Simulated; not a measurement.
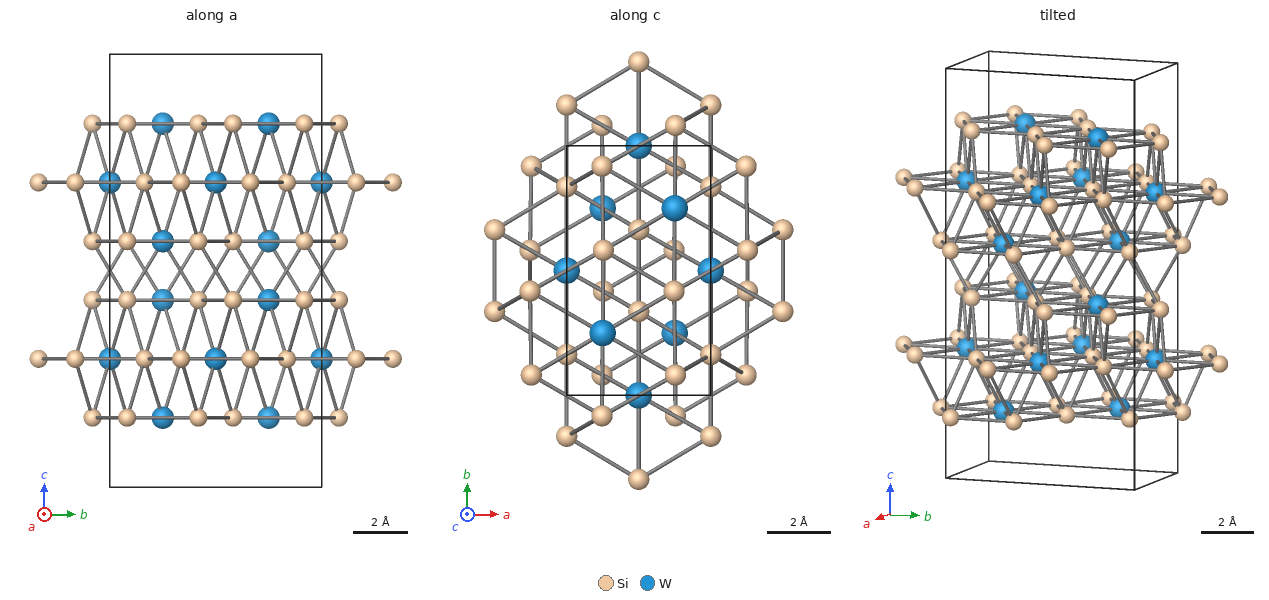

The figure gives a ball-and-stick picture of the atoms, viewed along the a axis, along the c axis and slightly off an axis. One conventional unit cell is framed, with atoms on its boundary repeated. Some atoms of the next cells are drawn as well.

Notes on the structure:

Chemical formula Si2W. It is base-centred orthorhombic, space group C222 (No. 21). With Z = 12, the cell contains 24 Si, 12 W. Taking every contact within bonding distance, one finds Si 8 to 10 (mean 9.3) and W 8 to 10 (mean 9.3). Some metal-metal contacts may not be counted.

Starting structure: a structure listed in the Materials Project. The crystal was then opened or pressed together across a cut. It was run through an electronic-structure code as a DFT input.

At this level of theory the run's own cell isn't at rest (stretched, at -4 GPa and forces up to 2.5 eV/Å), so its distances can differ from those at equilibrium, the more so the softer the solid.

The r2SCAN single point behind this (18 atoms in its input) took 1.8 min of wall time on 2 threads of Arm Neoverse V2, with a peak memory of 1.6 GiB. The host was shared, so the time is rough. The program was a development build.
